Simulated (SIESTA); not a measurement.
**PtTe: 7 runs along one coordinate**

System: PtTe (R-3m, 4 atoms in the cell).
Method: Kohn-Sham DFT of a periodic cell, PBEsol, PseudoDojo 0.4 standard, converted to PSML, no spin polarisation (SIESTA 5.4.2).

The 7 runs differ only in the geometry, by an even scaling of the cell at fixed fractional positions. The structure derives from an entry of the Crystallography Open Database.

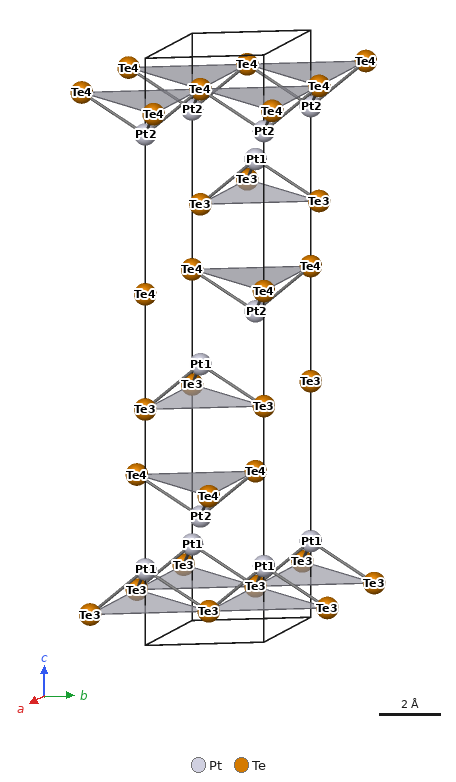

Figure 1. The structure of run 4 (polyhedral view of the cell 3 times as large as that of the calculation, set on its symmetry axes, seen slightly off an axis; polyhedra are completed across the faces of the cell; atoms are numbered from 1 in the order of the input). An atom can appear more than once, as a periodic image.

### Input of run 4
```
SystemName                      TePt
SystemLabel                     TePt
NumberOfSpecies                 2
NumberOfAtoms                   4
%block ChemicalSpeciesLabel
  1  78 Pt
  2  52 Te
%endblock ChemicalSpeciesLabel

LatticeConstant                 1.0 Ang
%block LatticeVectors
     1.9815661262     1.1440577364     6.6610334788
    -1.9815661262     1.1440577364     6.6610334788
     0.0000000000    -2.2881154728     6.6610334788
%endblock LatticeVectors
AtomicCoordinatesFormat         Fractional
%block AtomicCoordinatesAndAtomicSpecies
     0.1296666667     0.1296666667     0.1296666667  1  Pt
     0.8703333333     0.8703333333     0.8703333333  1  Pt
     0.4020000000     0.4020000000     0.4020000000  2  Te
     0.5980000000     0.5980000000     0.5980000000  2  Te
%endblock AtomicCoordinatesAndAtomicSpecies

%block kgrid.MonkhorstPack
    8   0   0  0.0
    0   8   0  0.0
    0   0   8  0.0
%endblock kgrid.MonkhorstPack
XC.Functional                   GGA
XC.Authors                      PBEsol
PAO.BasisSize                   DZP
PAO.EnergyShift                 0.003 Ry
Mesh.Cutoff                     800 Ry
OccupationFunction              FD
ElectronicTemperature           0.05 eV
MaxSCFIterations                120
SCF.MustConverge                false
SCF.Mixer.Method                Pulay
SCF.Mixer.Weight                0.25
SCF.Mixer.History               8
SCF.DM.Tolerance                5.0e-05
SCF.H.Tolerance                 1.0e-03 eV
WriteForces                     true
Charge.Mulliken                 end
Charge.Hirshfeld                end
Charge.Voronoi                  end
SaveRho                         true
SaveElectrostaticPotential      true
%block PAO.Basis
  Pt 5
  n=5 0 2
    2.732 0.000
  n=6 0 2
    7.268 0.000
  n=5 1 2
    3.260 0.000
  n=6 1 1
    7.268
  n=5 2 2
    5.669 0.000
  Te 4
  n=5 0 2
    5.613 0.000
  n=5 1 2
    7.253 0.000
  n=4 2 2
    3.260 0.000
  n=5 2 1
    7.253
%endblock PAO.Basis
```

Command:
```bash
siesta TePt.fdf > TePt.out 2>&1
```

Run 3 has the same physical settings and fractional positions; its lattice vectors (Å) are:
```
   1.968267    1.136379    6.616327
  -1.968267    1.136379    6.616327
   0.000000   -2.272759    6.616327
```

### Results, with one run withheld

```csv
run,volume per atom (Å³),"free energy per atom, from the lowest run given (meV)",pressure (GPa)
1,21.292,68.67,13.18
2,21.745,37.20,9.21
3,22.198,?,?
4,22.651,3.97,2.80
5,23.104,0.00,0.04
6,23.557,3.60,−2.51
7,24.010,13.76,−4.57
```

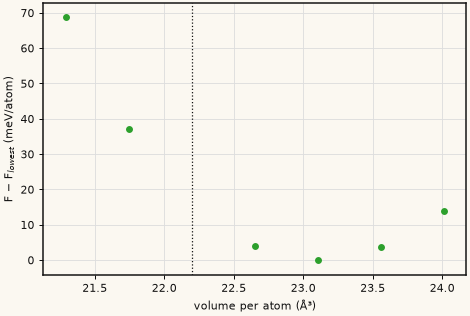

Figure 2. Free energy per atom of the runs given; the dotted line marks run 3.

What should run 3 give?

A cubic polynomial in V^(−2/3) (the Birch–Murnaghan form), fitted to the 6 runs given, misses them by at most 0.06 meV per atom. With x = V^(−2/3) − 0.12476 Å⁻², it reads F = 3.2273 + 4257.4 x + 1.4325e+06 x² + 2.5526e+06 x³ (meV per atom). At run 3 it gives 15.99 meV per atom, and the run itself gives 16.06. The slope of the fit gives a pressure −dF/dV of 5.83 GPa there, and the run prints 5.82 GPa. The fit has its minimum at 23.106 Å³ per atom, where V d²F/dV² gives 133 GPa. Cell shape and fractional positions are held, so this is the stiffness under even scaling; the relaxed bulk modulus wasn't computed and can be far lower in a crystal of layers, chains or molecules like this one.

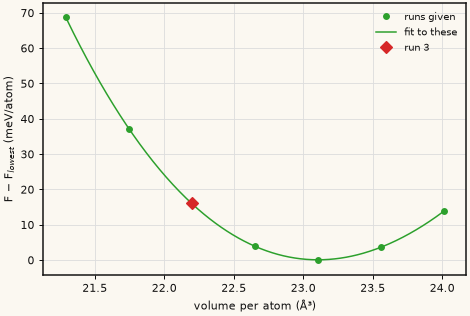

Figure 3. The fit and the withheld run.

### Some lines of the output (run 3)
```
[...]
outcell: Cell volume (Ang**3)        :     88.7923
stepf: Fermi-Dirac step function
siesta: Etot    =    -12792.125836
siesta: FreeEng =    -12792.146228
        iscf     Eharris(eV)        E_KS(eV)     FreeEng(eV)     dDmax    Ef(eV) dHmax(eV)
siesta: E_KS(eV) =           -12801.3464
siesta: E_KS - E_eggbox =    -12801.3464
siesta: Etot    =    -12801.346358
siesta: FreeEng =    -12801.362603
siesta:         Fermi =      -3.899104
siesta: Cell volume =         88.792330 Ang**3
    Orbital volume contribution        =           3.613902 eV
```

Notes: Points of doubt noted for this run: mulliken charges of long orbitals. Spin–orbit coupling is left out, which matters for Pt. With a small basis of atomic orbitals these values can differ much from converged plane-wave results.

Time and hardware: 7 timed runs behind this (PBEsol single point; inputs of 4 atoms) took 3.2 to 7.7 min of wall time each (median 5.9 min), on one thread of Arm Neoverse V2 or Intel Xeon Platinum 8488C (Sapphire Rapids). The hosts were shared with other jobs, which can slow a run.
